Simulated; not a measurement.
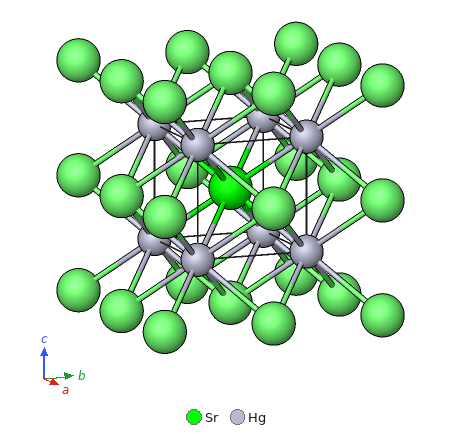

A ball-and-stick rendering, viewed slightly off an axis. The edges of the conventional unit cell are marked. The first bonded neighbours in the surrounding cells are also shown, in fainter colours.

SrHg, space group Pm-3m (No. 221), a = 3.85 Å, b = 3.85 Å, c = 3.85 Å, α = 90.00°, β = 90.00°, γ = 90.00°.

The numbers come from an electronic-structure code, DFT PBE, scalar-relativistic, plane waves, PAW, using E_cut = 420 eV, a 10×10×10 mesh of k-points, Gaussian smearing of 0.1 eV, no spin polarisation.

### Classify it as metallic or gapped, with the value.

No gap: in this calculation bands cross the Fermi level.

### How far is the cell from zero pressure?

The computed pressure is 4.8 GPa (compressed: it would expand).

Its origin is a structure based on an entry of the Crystallography Open Database. The cell was then strained or its atoms displaced on purpose. A calculation with the program used it as input.

At this level of theory the cell isn't at rest (compressed, at 5 GPa), so its distances can differ from those at equilibrium, the more so the softer the solid.

The PBE single point behind this (2 atoms in its input) needed 5.3 s on one thread (processor not recorded). The program was a development build.
